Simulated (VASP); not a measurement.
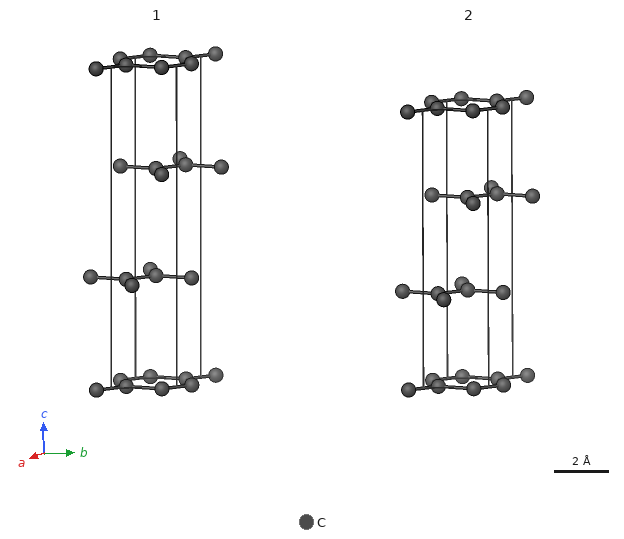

Two geometries of a crystal of C (set up in C2/m), drawn at one scale. One is the start of a relaxation, the other its converged end. A ball-and-stick model of the larger cell on standard axes (3 times the calculation's cell), seen slightly off an axis.

The calculation used VASP 6.6.1, Kohn-Sham DFT of a periodic cell, PBE, VASP PAW PBE potentials, minimal. Settings: plane-wave cutoff 900 eV; k-point mesh 13 × 13 × 8; occupations fermi-dirac; smearing width 0.05 eV; no spin polarisation.

Which one is relaxed?

Structure 1 is the relaxed one. The run lets cell and atoms move. Over 38 geometry steps the energy falls by 8.3 meV per atom. The largest force component goes from 0.004 to 0.0019 eV/Å. Pressure: 3.94 GPa at the start and 0.00 GPa at the end. No atom moves by more than 0.005 Å relative to the cell. The drawn cell changes as follows: a = b 2.456 → 2.467 Å (+0.4 %), c 10.509 → 12.147 Å (+15.6 %), α 90.6° → 90.3°, β 89.4° → 89.7°; the volume changes by +16.6 %. Among the contacts that change: C–C 1.418 → 1.424 Å. The space group stays C2/m (No. 12). At step 1 the optimiser overshot: the energy rose above the start, and later steps came back. The volume changes by over a tenth within one run on a fixed set of plane waves, so the end point should be relaxed again from the new cell.

Limits of the set-up: without a dispersion correction the spacing of layers or molecules that only dispersion holds together is unreliable.

Run time: the PBE cell relaxation behind this (2 atoms in its input) took 15 min on one MPI rank of Intel Xeon Platinum 8488C (Sapphire Rapids). The command was `mpirun -np 1 vasp_std > vasp.out`. The host was shared with other jobs, which can slow a run.
